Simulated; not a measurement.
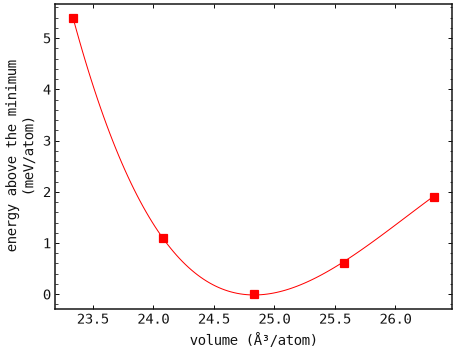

Plotted: energy above the minimum against volume.

How it was computed, with an electronic-structure code: third-order Birch-Murnaghan fit to density functional energies at scaled volumes of the given relaxed cell, shape and atoms relaxed at each volume; energies count from the fitted minimum; plane waves with PAW datasets, Γ-centred k mesh. Level: PBEsol, no spin polarisation.

For which of these solids was it computed?
A. BiTe, Fm-3m (No. 225)
B. GaSe, R3m (No. 160)
C. Te₂Au, P-3m1 (No. 164)

B, GaSe: energy above the minimum from 0.0 meV/atom to 5.4 meV/atom, V0 24.83 Å³/atom, B0 12.3 GPa. The others give: BiTe, energy above the minimum from 0.0 meV/atom to 22.2 meV/atom, V0 32.67 Å³/atom, B0 54.3 GPa; Te₂Au, energy above the minimum from 0.0 meV/atom to 25.6 meV/atom, V0 25.33 Å³/atom, B0 80 GPa.

For GaSe, limits of the calculation: pressure derivative unusual.

Time and hardware: 15 of the runs behind this (inputs of 2 to 4 atoms) needed 2.4 s to 17 min of wall time each (median 97 s), on 1 to 2 threads of various Arm Neoverse and Intel Xeon processors. The hosts were shared, and the program was a development build.
